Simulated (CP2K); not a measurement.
## Ge: geometry relaxation (part 2 of 4)

Continued. System: Ge (4 atoms in the cell). Method: DFT, PBE, Gaussian and plane waves, basis SZV-MOLOPT-SR-GTH, GTH potentials (CP2K 2026.2); 5×5×5 k-mesh. The structure derives from a Materials Project entry. The geometry comes from this level: r2SCAN.

Geometry of the input (Å; fractional positions):
```
3.9980  0.0000  0.0000
-1.9990  3.4624  0.0000
0.0000  0.0000  6.5919
Ge 0.6667  0.3333  0.0628
Ge 0.3333  0.6667  0.5628
Ge 0.6667  0.3333  0.4372
Ge 0.3333  0.6667  0.9372
```

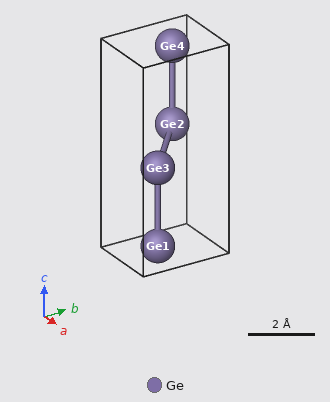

Figure 1. The structure as given in the input (ball-and-stick view of the cell of the calculation, seen at an oblique angle; atoms are numbered from 1 in the order of the input).

### The program's output, continued
```
  ------------------------------------------------------------------------------
     1 Broy./Diag. 0.30E+00    0.2     0.66591944       -15.1087812079 -1.51E+01
     2 Broy./Diag. 0.30E+00    0.2     0.00097724       -16.0229691206 -9.14E-01
     3 Broy./Diag. 0.30E+00    0.2     0.00382476       -15.6035838020  4.19E-01
     4 Broy./Diag. 0.30E+00    0.2     0.00019444       -15.5931337739  1.05E-02
     5 Broy./Diag. 0.30E+00    0.2     0.00048528       -15.5756172949  1.75E-02
     6 Broy./Diag. 0.30E+00    0.2     0.00000261       -15.5753702160  2.47E-04
     7 Broy./Diag. 0.30E+00    0.2     0.00000497       -15.5755965033 -2.26E-04
     8 Broy./Diag. 0.30E+00    0.2     0.00000005       -15.5755965300 -2.67E-08

  *** SCF run converged in     8 steps ***

  Electronic density on regular grids:        -15.9999999989        0.0000000011
  Core density on regular grids:               15.9999999946       -0.0000000054
  Total charge density on r-space grids:       -0.0000000042
  Total charge density g-space grids:          -0.0000000042

  Overlap energy of the core charge distribution:               0.00000003477604
  Self energy of the core charge distribution:                -33.43345680283001
  Core Hamiltonian energy:                                      8.74593851928446
  Hartree energy:                                              13.96299436000837
  Exchange-correlation energy:                                 -4.85107264080060
  Electronic entropic energy:                                  -0.00000000048532
  Fermi energy:                                                 0.21951281143724

  Total energy:                                               -15.57559653004706
  Total energy (extrapolated to T->0):                        -15.57559652980440

 ENERGY| Total FORCE_EVAL ( QS ) energy [hartree]            -15.575596786302205

 FORCES| Atomic forces [hartree/bohr]
 FORCES|   Atom     x               y               z               |f|
 FORCES|      1 -8.19975821E-05  4.73161996E-05  6.35554490E-04   6.42566678E-04
 FORCES|      2  8.19975822E-05 -4.73161896E-05  6.35551156E-04   6.42563380E-04
 FORCES|      3 -8.19975826E-05  4.73164464E-05 -6.35554510E-04   6.42566716E-04
 FORCES|      4  8.19975827E-05 -4.73164561E-05 -6.35551136E-04   6.42563380E-04
 FORCES| Sum     6.10975571E-14  2.91702751E-13 -1.42958562E-13
 FORCES| Total atomic force                                       3.30545847E-13

 STRESS| Analytical stress tensor [bar]
 STRESS|                        x                   y                   z
 STRESS|      x       -2.05090639248E+04   4.62782397138E+02  -1.23458012220E-08
 STRESS|      y        4.62782397138E+02  -1.99746592201E+04   3.10619085072E-06
 STRESS|      z       -1.23458012220E-08   3.10619085072E-06  -2.53798828322E+04
 STRESS| 1/3 Trace                                            -2.19545353257E+04
 STRESS| Determinant                                          -1.03917269181E+13

 STRESS| Eigenvectors and eigenvalues of the analytical stress tensor [bar]
 STRESS|                        1                   2                   3
 STRESS| Eigenvalues  -2.53798828322E+04  -2.07762440612E+04  -1.97074790838E+04
 STRESS|      x           0.000000000058      0.866031404348      0.499989606576
 STRESS|      y          -0.000000000580     -0.499989606576      0.866031404348
 STRESS|      z           1.000000000000     -0.000000000340      0.000000000473

 SPGR STRESS| Symmetrized stress tensor [GPa]
 SPGR STRESS|                        x                   y                   z
 SPGR STRESS|      x       -2.02471334795E+00   9.62361068042E-04   1.03696757486E-26
 SPGR STRESS|      y        9.62361068042E-04  -2.02360150507E+00  -2.28105841051E-45
 SPGR STRESS|      z        1.03696757486E-26  -2.28105841051E-45  -2.53798828322E+00
 SPGR STRESS| 1/3 Trace                                            -2.19543437875E+00
 SPGR STRESS| Determinant                                          -1.03986761821E+01

 SPGR STRESS| Eigenvectors and eigenvalues of the symmetrized stress tensor [GPa]
 SPGR STRESS|                        1                   2                   3
 SPGR STRESS| Eigenvalues  -2.53798828322E+00  -2.02526881640E+00  -2.02304603662E+00
 SPGR STRESS|      x          -0.000000000000      0.866084233868      0.499898089459
 SPGR STRESS|      y           0.000000000000     -0.499898089459      0.866084233868
 SPGR STRESS|      z           1.000000000000      0.000000000000      0.000000000000

 OPT| **************************************************************************
 OPT| Step number                                                              1
 OPT| Optimization method                                                   BFGS
 OPT| Total energy [hartree]                                      -15.5755967863
 OPT| Internal pressure [bar]                                  -21954.3437874658
 OPT| Effective energy change [hartree]                            -0.0001068011
 OPT| Predicted energy change [hartree]                            -0.0000560539
 OPT| Scaling factor                                                0.0000000000
 OPT| Step size                                                     0.0071780739
 OPT| Trust radius                                                  0.4724315332
 OPT| Decrease in energy                                                     YES
 OPT| Used time [s]                                                        2.117
 OPT|
 OPT| Maximum step size                                             0.0071780739
 OPT| Convergence limit for maximum step size                       0.0030000000
 OPT| Maximum step size is converged                                          NO
 OPT|
 OPT| RMS step size                                                 0.0024956386
 OPT| Convergence limit for RMS step size                           0.0015000000
 OPT| RMS step size is converged                                              NO
 OPT|
 OPT| Maximum gradient                                              0.0064655063
 OPT| Convergence limit for maximum gradient                        0.0003000000
 OPT| Maximum gradient is converged                                           NO
 OPT|
 OPT| RMS gradient                                                  0.0022716379
 OPT| Convergence limit for RMS gradient                            0.0003000000
 OPT| RMS gradient is converged                                               NO
 OPT|
 OPT| Pressure deviation [bar]                                 -21954.3437874658
 OPT| Pressure tolerance [bar]                                    300.0000000000
 OPT| Pressure is converged                                                   NO
 OPT| **************************************************************************
 OPT| Estimated peak process memory after this step [MiB]                    233

 --------------------------
 OPTIMIZATION STEP:      2
 --------------------------

 CELL| Volume [angstrom^3]:                                            88.947796
 CELL| Vector a [angstrom]:       3.962     0.000     0.000   |a| =     3.961615
 CELL| Vector b [angstrom]:      -1.999     3.420     0.000   |b| =     3.961662
 CELL| Vector c [angstrom]:       0.000     0.000     6.564   |c| =     6.564347
 CELL| Angle (b,c), alpha [degree]:                                    90.000000
 CELL| Angle (a,c), beta  [degree]:                                    90.000000
 CELL| Angle (a,b), gamma [degree]:                                   120.303580
 CELL| Numerically orthorhombic:                                              NO
 CELL| Periodicity                                                           XYZ

 Extrapolation method: initial_guess

 Number of electrons:                                                         16
 Number of occupied orbitals:                                                  8
 Number of molecular orbitals:                                                16

 Number of orbital functions:                                                 16
 Number of independent orbital functions:                                     16

 SCF WAVEFUNCTION OPTIMIZATION

  ------------------------------------------------------------------------------
     1 NoMix/Diag. 0.30E+00    0.2     0.68351599       -15.1261105856 -1.51E+01
     2 Broy./Diag. 0.30E+00    0.2     0.00089137       -16.0164186097 -8.90E-01
     3 Broy./Diag. 0.30E+00    0.2     0.00354172       -15.6032869085  4.13E-01
     4 Broy./Diag. 0.30E+00    0.2     0.00018238       -15.5931995040  1.01E-02
     5 Broy./Diag. 0.30E+00    0.2     0.00046248       -15.5760925973  1.71E-02
     6 Broy./Diag. 0.30E+00    0.2     0.00000187       -15.5758584516  2.34E-04
     7 Broy./Diag. 0.30E+00    0.2     0.00000329       -15.5760640679 -2.06E-04
     8 Broy./Diag. 0.30E+00    0.2     0.00000009       -15.5760639056  1.62E-07

  *** SCF run converged in     8 steps ***

  Electronic density on regular grids:        -15.9999999988        0.0000000012
  Core density on regular grids:               15.9999999946       -0.0000000054
  Total charge density on r-space grids:       -0.0000000042
  Total charge density g-space grids:          -0.0000000042

  Overlap energy of the core charge distribution:               0.00000004697636
  Self energy of the core charge distribution:                -33.43345680283001
  Core Hamiltonian energy:                                      8.78342139988074
  Hartree energy:                                              13.94287690240987
  Exchange-correlation energy:                                 -4.86890545200731
  Electronic entropic energy:                                  -0.00000000000209
  Fermi energy:                                                 0.23218978691428

  Total energy:                                               -15.57606390557245
  Total energy (extrapolated to T->0):                        -15.57606390557140

 ENERGY| Total FORCE_EVAL ( QS ) energy [hartree]            -15.576064131382113

 FORCES| Atomic forces [hartree/bohr]
 FORCES|   Atom     x               y               z               |f|
 FORCES|      1 -9.83678818E-04  5.61506279E-04 -7.70432985E-05   1.13527485E-03
 FORCES|      2  9.83678809E-04 -5.61505707E-04 -7.70441831E-05   1.13527462E-03
 FORCES|      3 -9.83679501E-04  5.61501943E-04  7.70433908E-05   1.13527331E-03
 FORCES|      4  9.83679510E-04 -5.61502515E-04  7.70440908E-05   1.13527364E-03
 FORCES| Sum    -2.29850861E-15 -2.53360700E-14  1.03597686E-14
 FORCES| Total atomic force                                       2.74686074E-14

 STRESS| Analytical stress tensor [bar]
 STRESS|                        x                   y                   z
 STRESS|      x        1.59588215769E+02   5.44221090776E+03  -7.12122324520E-07
 STRESS|      y        5.44221090776E+03   6.48846087763E+03   1.13015208524E-03
 STRESS|      z       -7.12122324520E-07   1.13015208524E-03  -1.20597245755E+04
 STRESS| 1/3 Trace                                            -1.80389182737E+03
 STRESS| Determinant                                           3.44693190468E+11

 STRESS| Eigenvectors and eigenvalues of the analytical stress tensor [bar]
 STRESS|                        1                   2                   3
 STRESS| Eigenvalues  -1.20597245755E+04  -2.97131633819E+03   9.61936543160E+03
 STRESS|      x           0.000000031283      0.866793868721      0.498666611222
 STRESS|      y          -0.000000070109     -0.498666611222      0.866793868721
 STRESS|      z           1.000000000000     -0.000000062078      0.000000045170

 SPGR STRESS| Symmetrized stress tensor [GPa]
 SPGR STRESS|                        x                   y                   z
 SPGR STRESS|      x        3.37308293791E-01  -1.78126593908E-03  -1.50186881479E-20
 SPGR STRESS|      y       -1.78126593908E-03   3.35236793664E-01  -1.62415569149E-19
 SPGR STRESS|      z       -1.50186881479E-20  -1.62415569149E-19  -1.20597245755E+00
 SPGR STRESS| 1/3 Trace                                            -1.77809123365E-01
 SPGR STRESS| Determinant                                          -1.36365309080E-01

 SPGR STRESS| Eigenvectors and eigenvalues of the symmetrized stress tensor [GPa]
 SPGR STRESS|                        1                   2                   3
 SPGR STRESS| Eigenvalues  -1.20597245755E+00   3.34212037348E-01   3.38333050107E-01
 SPGR STRESS|      x           0.000000000000      0.498664351262      0.866795168872
 SPGR STRESS|      y           0.000000000000      0.866795168872     -0.498664351262
 SPGR STRESS|      z           1.000000000000     -0.000000000000      0.000000000000

 OPT| **************************************************************************
 OPT| Step number                                                              2
 OPT| Optimization method                                                   BFGS
 OPT| Total energy [hartree]                                      -15.5760641314
 OPT| Internal pressure [bar]                                   -1778.0912336486
 OPT| Effective energy change [hartree]                            -0.0004673451
 OPT| Predicted energy change [hartree]                            -0.0005187022
 OPT| Scaling factor                                                0.0000000000
 OPT| Step size                                                     0.0722142650
 OPT| Trust radius                                                  0.4724315332
 OPT| Decrease in energy                                                     YES
 OPT| Used time [s]                                                        2.072
 OPT|
 OPT| Maximum step size                                             0.0722142650
 OPT| Convergence limit for maximum step size                       0.0030000000
 OPT| Maximum step size is converged                                          NO
 OPT|
 OPT| RMS step size                                                 0.0253709371
 OPT| Convergence limit for RMS step size                           0.0015000000
 OPT| RMS step size is converged                                              NO
 OPT|
 OPT| Maximum gradient                                              0.0019834498
 OPT| Convergence limit for maximum gradient                        0.0003000000
 OPT| Maximum gradient is converged                                           NO
 OPT|
 OPT| RMS gradient                                                  0.0005733707
 OPT| Convergence limit for RMS gradient                            0.0003000000
 OPT| RMS gradient is converged                                               NO
 OPT|
 OPT| Pressure deviation [bar]                                  -1778.0912336486
 OPT| Pressure tolerance [bar]                                    300.0000000000
 OPT| Pressure is converged                                                   NO
 OPT| **************************************************************************
 OPT| Estimated peak process memory after this step [MiB]                    233

 --------------------------
 OPTIMIZATION STEP:      3
 --------------------------

 CELL| Volume [angstrom^3]:                                            89.021001
 CELL| Vector a [angstrom]:       3.963     0.000     0.000   |a| =     3.963074
 CELL| Vector b [angstrom]:
[...]
hartree]                            -0.0000177119
 OPT| Scaling factor                                                0.0000000000
 OPT| Step size                                                     0.0207411666
 OPT| Trust radius                                                  0.4724315332
 OPT| Decrease in energy                                                     YES
 OPT| Used time [s]                                                        2.078
 OPT|
 OPT| Maximum step size                                             0.0207411666
 OPT| Convergence limit for maximum step size                       0.0030000000
 OPT| Maximum step size is converged                                          NO
 OPT|
 OPT| RMS step size                                                 0.0053401291
 OPT| Convergence limit for RMS step size                           0.0015000000
 OPT| RMS step size is converged                                              NO
 OPT|
 OPT| Maximum gradient                                              0.0011421383
 OPT| Convergence limit for maximum gradient                        0.0003000000
 OPT| Maximum gradient is converged                                           NO
 OPT|
 OPT| RMS gradient                                                  0.0004418380
 OPT| Convergence limit for RMS gradient                            0.0003000000
 OPT| RMS gradient is converged                                               NO
 OPT|
 OPT| Pressure deviation [bar]                                  -4063.3712285958
 OPT| Pressure tolerance [bar]                                    300.0000000000
 OPT| Pressure is converged                                                   NO
 OPT| **************************************************************************
 OPT| Estimated peak process memory after this step [MiB]                    233

 --------------------------
 OPTIMIZATION STEP:      6
 --------------------------
```

Cost: the PBE relaxation behind this (4 atoms in its input) took 21 s of wall time on 2 threads of Arm Neoverse V1. The command was `cp2k.psmp -i run.inp`. The host was shared, so the time is rough.
